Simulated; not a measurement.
System: InSe, space group R3m (No. 160), 4 atoms in the primitive cell, relaxed with r2SCAN+rVV10; a = 4.021 Å, c = 25.232 Å (hexagonal axes). Starting point: HSE06, built-in PAW set, no spin polarisation, no spin-orbit coupling, 4×4×4 k mesh, 420 eV cutoff, fixed occupations. Many-body step: G0W0 with empty bands 645, screening cutoff 180 eV and frequency treatment contour deformation.

In HSE06 the smallest gap over these k points is 1.14 eV, with direct gaps of 1.14 eV at Z, 3.51 eV at F and 3.60 eV at L.

What does G0W0 give?

Over the k points that were corrected, the smallest gap goes from 1.14 eV in HSE06 (direct at Z) to 1.49 eV in G0W0 (direct at Z), a change of +0.35 eV (+31 %). Counted from the valence top, the lowest empty level moves by +0.35 eV at Z, +0.35 eV at F and +0.34 eV at L; over the 8 points that were corrected the shifts run from +0.34 to +0.40 eV: a spread of 0.06 eV on a mean of 0.36 eV, so one scissor shift describes this level only roughly. Only two empty levels a point were corrected, so a higher one could drop under them. Down to 2.9 eV under the top, the filled levels keep their depth under the top to within 0.05 eV.

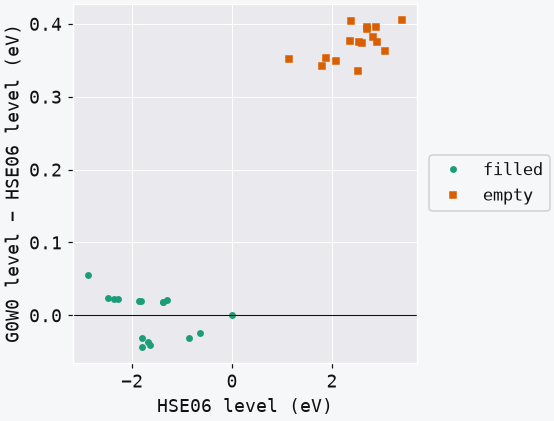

Change of each level from HSE06 to G0W0 against its HSE06 energy, both sets counted from their own valence top.

```
k point  HSE06 direct gap (eV)  G0W0 direct gap (eV)
      Z                   1.14                  1.49
      F                   3.51                  3.90
      L                   3.60                  3.97
```

The k mesh is coarse (spacing up to 0.46 Å⁻¹), so the values aren't converged, least of all with exact exchange. The filled d shell of In makes GW gaps converge slowly, so they lie under their value at the basis limit. Spin-orbit coupling is left out, which matters for In and Se. The PAW data sets were made with another functional. Bands, cutoffs and mesh are finite, so these values aren't at the basis limit.

The run behind this (4 atoms in its input) took 4.9 min (wall time) on one NVIDIA H100 GPU, with 2 threads of AMD EPYC 7R13 (Zen 3). The host was shared, and the program was a development build.
